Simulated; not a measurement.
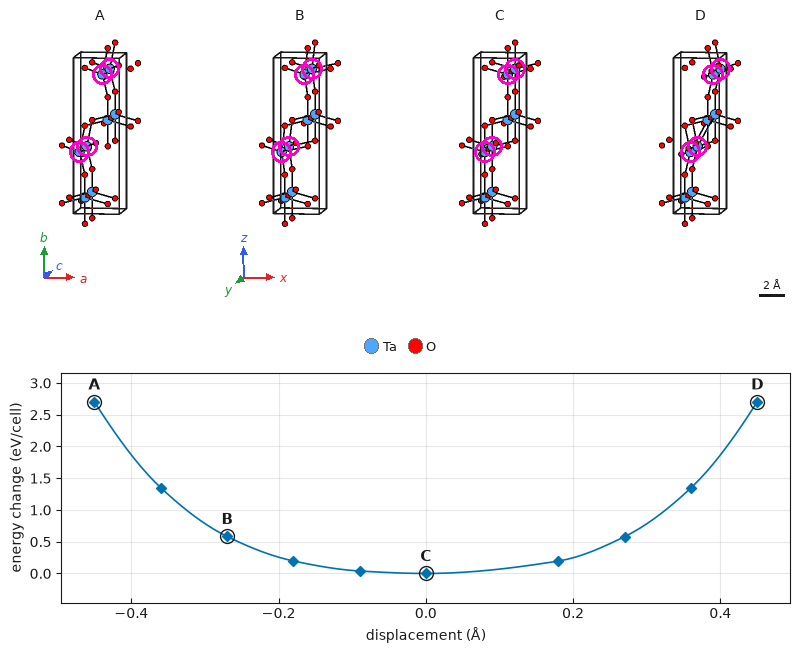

Energy scan for solid Ta2O5 (P2/m), in which a Ta atom (one in each cell of 7 atoms) is moved along Cartesian [1 0 0], all else fixed. The lettered frames are marked on the plot. The picture is a ball-and-stick view of the larger cell on standard axes (2 times the calculation's cell), seen along the c axis, with a slight tilt. The ringed atoms are those of the scanned coordinate.

Computed with DFT PBEsol, scalar-relativistic, plane waves, PAW. Set-up: plane-wave cutoff 420 eV; k-point mesh 8 × 8 × 4; occupations gaussian; smearing width 0.05 eV; no spin polarisation. Energies (free energies at the smearing named) are counted from the relaxed crystal.

Question: What does the scan show?

Answer: The lowest computed point lies at the displacement 0.00 Å (0.00 eV/cell). The well is symmetric. At the highest point the shortest interatomic distance is 1.55 Å, against 1.90 Å in the reference. The distortion takes the space group from P2/m to Pm.

The computed points:

```tsv
displacement (Å)	energy change (eV/cell)
−0.45	2.70
−0.36	1.35
−0.27	0.58
−0.18	0.20
−0.09	0.04
0.00	0.00
0.18	0.20
0.27	0.58
0.36	1.35
0.45	2.70
```

Time and hardware: 10 of the runs behind this (PBEsol single point; inputs of 7 atoms) took 3.7 to 20 s of wall time each (median 14 s), on 2 threads of AMD EPYC 9R45 (Zen 5) or Arm Neoverse V2. Launch command: `dft run input.yaml --threads 2 --pin off --max-ram 5120MiB --backend cpu --events-out ev --progress --plain --runs-dir out`. The hosts were shared, and the program was a development build.
